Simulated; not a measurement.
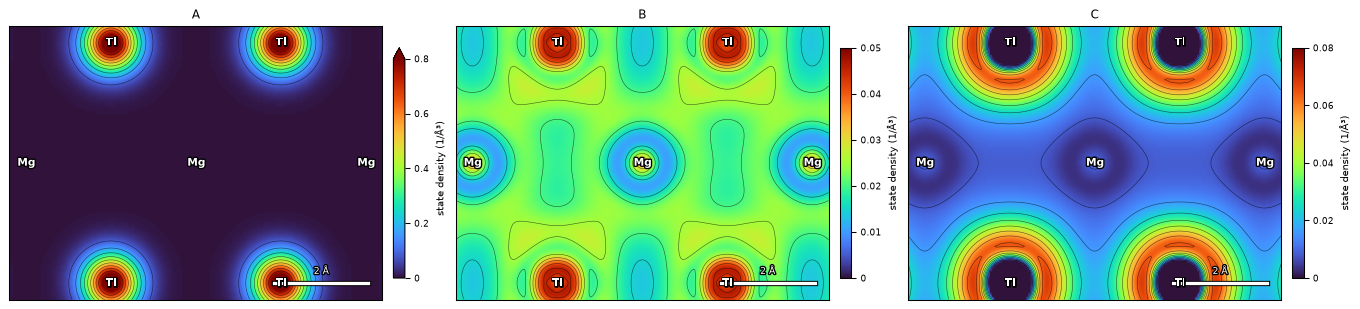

MgTl: densities of the states in three energy windows, on the (011) plane of the conventional cell.

Space group Pm-3m. Spin-orbit coupling, left out here, splits and shifts the levels of such heavy elements, by tenths of an eV up to several eV.

The calculation used an electronic-structure code, DFT r2SCAN, scalar-relativistic, plane waves, PAW.

Core electrons are frozen (PAW), so the fields are smoothed inside the atomic spheres.

```
Mg Tl
1.0
     3.62800    0.00000    0.00000
     0.00000    3.62800    0.00000
     0.00000    0.00000    3.62800
Mg Tl
1 1
Cartesian
  0.0000 0.0000 0.0000
  1.8140 1.8140 1.8140
```

**The windows, about the Fermi level, are −12.4 to −11.7 eV, −10.2 to −6.8 eV and 0.0 to +1.2 eV. Which panel shows which?**

Panel A: −12.4 to −11.7 eV, a separate group of bands, mainly Tl 5d (over 95 %).
Panel B: 0.0 to +1.2 eV, the empty states just over the Fermi level, mainly Tl 6p (65 %), Mg 3s (20 %) and Tl 6s (10 %).
Panel C: −10.2 to −6.8 eV, the lower third of the occupied valence band, mainly Tl 6s (65 %), Tl 6p (25 %) and Mg 3s (10 %).
The characters are Löwdin shares on a minimal set of atomic orbitals. At the bottom of an sp band the diffuse p orbitals of such a set take a share of s-like charge between the atoms, so the p share there is overstated.

Time and hardware: of two timed runs behind this (inputs of 2 atoms), the shorter took 10 s of wall time and the longer 27 s, on one thread of Arm Neoverse N1. Launch command: `dft run input.yaml --threads 1 --pin off --max-ram 2560MiB --backend cpu --events-out ev --progress --plain --runs-dir out`. The hosts were shared with other jobs. The program was a development build.
